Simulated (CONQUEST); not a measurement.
# HgF2 (Fm-3m) in CONQUEST: equation of state

Aim: energy against volume of HgF2 in PBE, for its equilibrium volume and stiffness.

Program: CONQUEST 1.3. These are calculated values, not measurements. Logs are shortened: lines on timing, memory, paths and dates and some standing lists are left out, and cuts for length are marked.

## 1. The structure

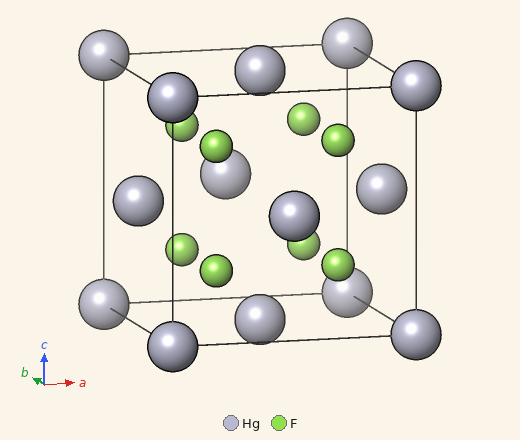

The structure, seen slightly off an axis (mercury light grey, fluorine green).

## 2. Equation of state, PBE, 13.32 Å³/atom (volume scaled by 0.94)

Contents of Conquest_input:

```
IO.Title HgF2
IO.Coordinates coords.dat
IO.FractionalAtomicCoords T
IO.Iprint 2
IO.Iprint_init 1
General.NumberOfSpecies 2
General.PseudopotentialType hamann
AtomMove.TypeOfRun static
AtomMove.FullStress T
Grid.PointsAlongX 48
Grid.PointsAlongY 48
Grid.PointsAlongZ 60
DM.SolutionMethod diagon
Diag.MPMesh T
Diag.GammaCentred T
Diag.MPMeshX 7
Diag.MPMeshY 7
Diag.MPMeshZ 5
Diag.kT 0.00183747
minE.SCTolerance 1e-6
SC.MaxIters 100
IO.AtomChargeOutput T
%block ChemicalSpeciesLabel
1 200.590 Hg
2 19.000 F
%endblock
```

Contents of coords.dat:

```
    7.2516402665     0.0000000000     0.0000000000
    0.0000000000     7.2516402665     0.0000000000
    0.0000000000     0.0000000000    10.2553680137
6
  0.0000000000   0.0000000000   0.0000000000 1 T T T
  0.5000000000   0.5000000000   0.5000000000 1 T T T
  0.0000000000   0.5000000000   0.2500000000 2 T T T
  0.5000000000   0.0000000000   0.7500000000 2 T T T
  0.0000000000   0.5000000000   0.7500000000 2 T T T
  0.5000000000   0.0000000000   0.2500000000 2 T T T
```

Potentials or basis: PseudoDojo NC PBE, DZP, grid of 48 × 48 × 60 points.

Launch:

```console
$ Conquest
```

What it wrote:

```text
Simulation cell dimensions:     7.2516 a0 x     7.2516 a0 x    10.2554 a0

      Atomic coordinates (a0)
         Atom         X         Y         Z  Species
            1    0.0000    0.0000    0.0000        1
            2    3.6258    3.6258    5.1277        1
            3    0.0000    3.6258    2.5638        2
            4    3.6258    0.0000    7.6915        2
            5    0.0000    3.6258    7.6915        2
            6    3.6258    0.0000    2.5638        2

         Monkhorst-Pack mesh:   7 x   7 x   5 gamma-centred
        This calculation includes non-local pseudopotentials,
         with a maximum core radius of      6.61936088

    Job title: HgF2
    Job to be run: static calculation

[... 5 lines left out ...]
      Using Fermi-Dirac smearing

    Integration grid size:     48 x   48 x   60

    Integration grid spacing:  0.151 a0 x 0.151 a0 x 0.171 a0

    Number of species:  2
    --------------------------------------------------------
    |   #  mass (au)  Charge (e)  SF Rad (a0)  NSF  Label  |
    --------------------------------------------------------
    |   1    200.590      20.000        6.837   19  Hg     |
    |   2     19.000       7.000        4.615   13  F      |
    --------------------------------------------------------
          SCF tolerance:                 0.00000100
          SCF iterations:               100

    The functional used will be GGA PBE96

           radial cut-off to be used is taken to be max PAO cut-off radius for this species:    6.619361

           greatest ang. mom. for making density from PAOs:  2

           radial cut-off to be used is taken to be max PAO cut-off radius for this species:    4.420713

           greatest ang. mom. for making density from PAOs:  2
    Minimum blocs/proc is     2160. Maximum blocs/proc is     2160
    set_atom_dens: In set_atomic_density, electrons :      68.000000000000
 matrix_size & matrix_size_padH =           90          90

    Screened ion int: energy:    -347.991272343287 Ha

    new_SC_potl: Starting.  Tolerance:  0.10000E-05

    PulayMixSC: Starting Pulay mixing, A_up =  0.500 A_dn =  0.500
    PulayMixSC: Spin non-polarised calculation.
          Harris-Foulkes Energy            :      -431.856382638684124 Ha
          (TS=0 as O(N) or entropic contribution is negligible)
          DFT Total Energy                 :      -431.630589869163600 Ha
          Total number of electrons        :        67.999999999998266
    PulayMixSC: Pulay iteration     1 residual:              0.34130E-02
          Harris-Foulkes Energy            :      -431.784903286886106 Ha
          GroundState Energy (E-(1/2)TS)   :      -431.784903892561147 Ha
          Free Energy (E-TS)               :      -431.784904498236187 Ha
          DFT Total Energy                 :      -431.743875325983254 Ha
          Total number of electrons        :        68.000004289602941
    PulayMixSC: Pulay iteration     2 residual:              0.21999E-02
          Harris-Foulkes Energy            :      -431.770874738740815 Ha
          GroundState Energy (E-(1/2)TS)   :      -431.770874761954587 Ha
          Free Energy (E-TS)               :      -431.770874785168360 Ha
          DFT Total Energy                 :      -431.769964797037801 Ha
          Total number of electrons        :        68.000004657139428
    PulayMixSC: Pulay iteration     3 residual:              0.68239E-03
          Harris-Foulkes Energy            :      -431.770161348405509 Ha
          GroundState Energy (E-(1/2)TS)   :      -431.770161372688619 Ha
          Free Energy (E-TS)               :      -431.770161396971673 Ha
          DFT Total Energy                 :      -431.770089081396861 Ha
          Total number of electrons        :        68.000006319955205
    PulayMixSC: Pulay iteration     4 residual:              0.59087E-04
          Harris-Foulkes Energy            :      -431.770143242366430 Ha
          GroundState Energy (E-(1/2)TS)   :      -431.770143257771792 Ha
          Free Energy (E-TS)               :      -431.770143273177098 Ha
          DFT Total Energy                 :      -431.770115027543284 Ha
          Total number of electrons        :        68.000006324107559
    PulayMixSC: Pulay iteration     5 residual:              0.38785E-04
          Harris-Foulkes Energy            :      -431.770132666884820 Ha
          GroundState Energy (E-(1/2)TS)   :      -431.770132690010939 Ha
          Free Energy (E-TS)               :      -431.770132713137002 Ha
          DFT Total Energy                 :      -431.770132632719879 Ha
          Total number of electrons        :        68.000007990192287
    PulayMixSC: Pulay iteration     6 residual:              0.14909E-05
          Harris-Foulkes Energy            :      -431.770132654331803 Ha
          GroundState Energy (E-(1/2)TS)   :      -431.770132677429842 Ha
          Free Energy (E-TS)               :      -431.770132700527881 Ha
          DFT Total Energy                 :      -431.770132654264671 Ha
          Total number of electrons        :        68.000007068383297
    PulayMixSC: Pulay iteration     7 residual:              0.11422E-06
    PulayMixSC: Reached SCF tolerance of  0.11422E-06 after      7 iterations
      | Number of electrons      =        68.000007
      |* band energy as 2Tr[K.H] =       -71.040554827125419 Ha
      |  screened ion-ion energy =      -347.991272343287392 Ha
      |  Ha correction           =        -0.746160437494929 Ha
      |  XC correction           =       -11.992139509985803 Ha
      | GS Energy as E-(1/2)TS   =      -431.770132677429842 Ha
      | Free Energy as E-TS      =      -431.770132700527881 Ha
      |* Harris-Foulkes energy   =      -431.770132654331803 Ha
      |* DFT total energy        =      -431.770132654264671 Ha
      |  estimated accuracy      =        -0.000000000067132 Ha

    force: Forces on atoms (Ha/a0)
    force:  Atom   X              Y              Z
    force:     1  -0.0000000000   0.0000000000   0.0000000000
    force:     2   0.0000000000   0.0000000000  -0.0000000000
    force:     3  -0.0000000000   0.0000000000  -0.0000000000
    force:     4   0.0000000000   0.0000000000   0.0000000000
    force:     5   0.0000000000   0.0000000000   0.0000000000
    force:     6   0.0000000000  -0.0000000000  -0.0000000000

    force: Maximum force :        0.00000000(Ha/a0) on atom         1 in z direction
    force: Force Residual:        0.00000000 Ha/a0
    force: Total stress:        -14.45092912     0.00000000     0.00000000 GPa
                             0.00000000   -14.45092912     0.00000000
                             0.00000000     0.00000000   -13.82461464
    force: Average pressure:     14.24215763 GPa

    force: Finished force
    get_E_and_F: Change in energy during last step of electronic optimisation:  0.12553E-07

    BIBLIOGRAPHY: Please consider citing the following references in the conquest.bib file

    CONQUEST:         Bowler2002pt, Miyazaki2004, Nakata2020
    Basis:            Bowler2019
    DM:               Bowler:2006xr
    Pseudopotentials: Hamann2013, Bowler2019
    XC functional:    Perdew1996
```

It took 39 s on 1 thread of AMD EPYC 9R45 (Zen 5), shared host; peak memory 0.76 GiB.

Results:

| Quantity | Value |
| --- | --- |
| Free energy | -11749.0639 eV |
| Pressure | 14.2 GPa |
| Band gap on the k mesh | 0.95 eV |
| Mulliken charges | Hg +0.98; F -0.49 e |

Caveat: Mulliken charges move with the basis; spin-orbit coupling is left out, which moves the levels of the heavy elements; an odd mesh through Γ misses points on the zone boundary, where band edges often lie; the basis of atomic orbitals isn't converged, which shifts pressures, moduli and gaps; the real-space grid breaks the cell's symmetry a little.

## 3. Equation of state, PBE, 13.60 Å³/atom (volume scaled by 0.96)

Conquest_input is that of step 2.

Changes to coords.dat since step 2:

```diff
@@ -1,4 +1,4 @@
-    7.2516402665     0.0000000000     0.0000000000
-    0.0000000000     7.2516402665     0.0000000000
-    0.0000000000     0.0000000000    10.2553680137
+    7.3027098384     0.0000000000     0.0000000000
+    0.0000000000     7.3027098384     0.0000000000
+    0.0000000000     0.0000000000    10.3275912947
 6
```

Potentials or basis: PseudoDojo NC PBE, DZP, grid of 48 × 48 × 60 points.

Launch:

```console
$ Conquest
```

Wall time 38 s (1 thread of AMD EPYC 9R45 (Zen 5), shared host); peak memory 0.76 GiB.

The run converged. Its results:

```yaml
Free_energy: -11749.1992 eV
Pressure: 11.3 GPa
Band_gap_on_the_k_mesh: 0.94 eV
Mulliken_charges: Hg +0.97; F -0.48 e
```

Caveat: Mulliken charges move with the basis; spin-orbit coupling is left out, which moves the levels of the heavy elements; an odd mesh through Γ misses points on the zone boundary, where band edges often lie; the basis of atomic orbitals isn't converged, which shifts pressures, moduli and gaps.

## 4. Equation of state, PBE, 13.89 Å³/atom (volume scaled by 0.98)

Conquest_input is that of step 3.

Changes to coords.dat since step 3:

```diff
@@ -1,4 +1,4 @@
-    7.3027098384     0.0000000000     0.0000000000
-    0.0000000000     7.3027098384     0.0000000000
-    0.0000000000     0.0000000000    10.3275912947
+    7.3530749460     0.0000000000     0.0000000000
+    0.0000000000     7.3530749460     0.0000000000
+    0.0000000000     0.0000000000    10.3988183131
 6
```

Launch:

```console
$ Conquest
```

Wall time 38 s (1 thread of AMD EPYC 9R45 (Zen 5), shared host); peak memory 0.76 GiB.

Results (log left out):

```yaml
Free_energy: -11749.3039 eV
Pressure: 8.7 GPa
Band_gap_on_the_k_mesh: 0.94 eV
Mulliken_charges: Hg +0.96; F -0.48 e
```

Caveat: Mulliken charges move with the basis; spin-orbit coupling is left out, which moves the levels of the heavy elements; an odd mesh through Γ misses points on the zone boundary, where band edges often lie; the basis of atomic orbitals isn't converged, which shifts pressures, moduli and gaps; the real-space grid breaks the cell's symmetry a little.

## 5. Equation of state, PBE, 14.17 Å³/atom

Conquest_input is that of step 4.

Changes to coords.dat since step 4:

```diff
@@ -1,4 +1,4 @@
-    7.3530749460     0.0000000000     0.0000000000
-    0.0000000000     7.3530749460     0.0000000000
-    0.0000000000     0.0000000000    10.3988183131
+    7.4027593919     0.0000000000     0.0000000000
+    0.0000000000     7.4027593919     0.0000000000
+    0.0000000000     0.0000000000    10.4690827304
 6
```

Launch:

```console
$ Conquest
```

Wall time 38 s (1 thread of AMD EPYC 9R45 (Zen 5), shared host); peak memory 0.73 GiB.

It converged, with:

* Free energy: -11749.3828 eV
* Pressure: 6.2 GPa
* Band gap on the k mesh: 0.93 eV
* Mulliken charges: Hg +0.95; F -0.48 e

Caveat: Mulliken charges move with the basis; spin-orbit coupling is left out, which moves the levels of the heavy elements; an odd mesh through Γ misses points on the zone boundary, where band edges often lie; the basis of atomic orbitals isn't converged, which shifts pressures, moduli and gaps; the real-space grid breaks the cell's symmetry a little.

## 6. Equation of state, PBE, 14.45 Å³/atom (volume scaled by 1.02)

Conquest_input is that of step 5.

Changes to coords.dat since step 5:

```diff
@@ -1,4 +1,4 @@
-    7.4027593919     0.0000000000     0.0000000000
-    0.0000000000     7.4027593919     0.0000000000
-    0.0000000000     0.0000000000    10.4690827304
+    7.4517857172     0.0000000000     0.0000000000
+    0.0000000000     7.4517857172     0.0000000000
+    0.0000000000     0.0000000000    10.5384164248
 6
```

Potentials or basis: PseudoDojo NC PBE, DZP, grid of 48 × 48 × 60 points.

Launch:

```console
$ Conquest
```

Run time: 37 s. Hardware: 1 thread of AMD EPYC 9R45 (Zen 5), shared host; peak memory 0.73 GiB.

It converged, with:

```
Free energy            : -11749.4345 eV
Pressure               : 3.6 GPa
Band gap on the k mesh : 0.92 eV
Mulliken charges       : Hg +0.94; F -0.47 e
```

Caveat: Mulliken charges move with the basis; spin-orbit coupling is left out, which moves the levels of the heavy elements; an odd mesh through Γ misses points on the zone boundary, where band edges often lie; the basis of atomic orbitals isn't converged, which shifts pressures, moduli and gaps.

## 7. Equation of state, PBE, 14.74 Å³/atom (volume scaled by 1.04)

Conquest_input is that of step 6.

Changes to coords.dat since step 6:

```diff
@@ -1,4 +1,4 @@
-    7.4517857172     0.0000000000     0.0000000000
-    0.0000000000     7.4517857172     0.0000000000
-    0.0000000000     0.0000000000    10.5384164248
+    7.5001752922     0.0000000000     0.0000000000
+    0.0000000000     7.5001752922     0.0000000000
+    0.0000000000     0.0000000000    10.6068496178
 6
```

Launch:

```console
$ Conquest
```

Run time: 37 s. Hardware: 1 thread of AMD EPYC 9R45 (Zen 5), shared host; peak memory 0.73 GiB.

The run converged. Its results:

- Free energy: -11749.4619 eV
- Pressure: 1.7 GPa
- Band gap on the k mesh: 0.91 eV
- Mulliken charges: Hg +0.94; F -0.47 e

Caveat: Mulliken charges move with the basis; spin-orbit coupling is left out, which moves the levels of the heavy elements; an odd mesh through Γ misses points on the zone boundary, where band edges often lie; the basis of atomic orbitals isn't converged, which shifts pressures, moduli and gaps; the real-space grid breaks the cell's symmetry a little.

## 8. Equation of state, PBE, 15.02 Å³/atom (volume scaled by 1.06)

Conquest_input is that of step 7.

Changes to coords.dat since step 7:

```diff
@@ -1,4 +1,4 @@
-    7.5001752922     0.0000000000     0.0000000000
-    0.0000000000     7.5001752922     0.0000000000
-    0.0000000000     0.0000000000    10.6068496178
+    7.5479483973     0.0000000000     0.0000000000
+    0.0000000000     7.5479483973     0.0000000000
+    0.0000000000     0.0000000000    10.6744109909
 6
```

Launch:

```console
$ Conquest
```

Run time: 37 s. Hardware: 1 thread of AMD EPYC 9R45 (Zen 5), shared host; peak memory 0.71 GiB.

Results (log left out):

| Quantity | Value |
| --- | --- |
| Free energy | -11749.4716 eV |
| Pressure | 0.1 GPa |
| Band gap on the k mesh | 0.91 eV |
| Mulliken charges | Hg +0.93; F -0.46 e |

Caveat: Mulliken charges move with the basis; spin-orbit coupling is left out, which moves the levels of the heavy elements; an odd mesh through Γ misses points on the zone boundary, where band edges often lie; the basis of atomic orbitals isn't converged, which shifts pressures, moduli and gaps.

## 9. Equation of state, PBE

Potentials or basis: PseudoDojo NC PBE, DZP, grid of 48 × 48 × 60 points.

No new run: the results of the series are fitted here.

Results:

| Quantity | Value |
| --- | --- |
| Equilibrium volume | 14.99 Å³/atom (rough: see the caveat) |
| Bulk modulus | 97 GPa (rough) |

Energy against volume, from the lowest point:
| volume (Å³/atom) | energy (meV/atom) |
| --- | --- |
| 13.319 | 67.95 |
| 13.603 | 45.40 |
| 13.886 | 27.95 |
| 14.169 | 14.80 |
| 14.453 | 6.18 |
| 14.736 | 1.61 |
| 15.019 | 0.00 |

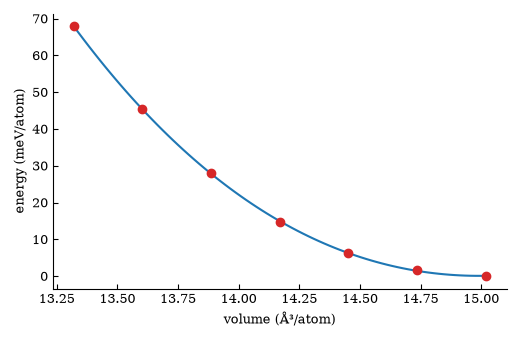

The points and the Birch-Murnaghan fit.

Caveat: the fit and the pressures disagree, or the minimum lies at the end of the range; the DZP basis gives volumes some 2 % larger than converged bases do, and moduli off by several per cent; the basis of atomic orbitals isn't converged, which shifts pressures, moduli and gaps.
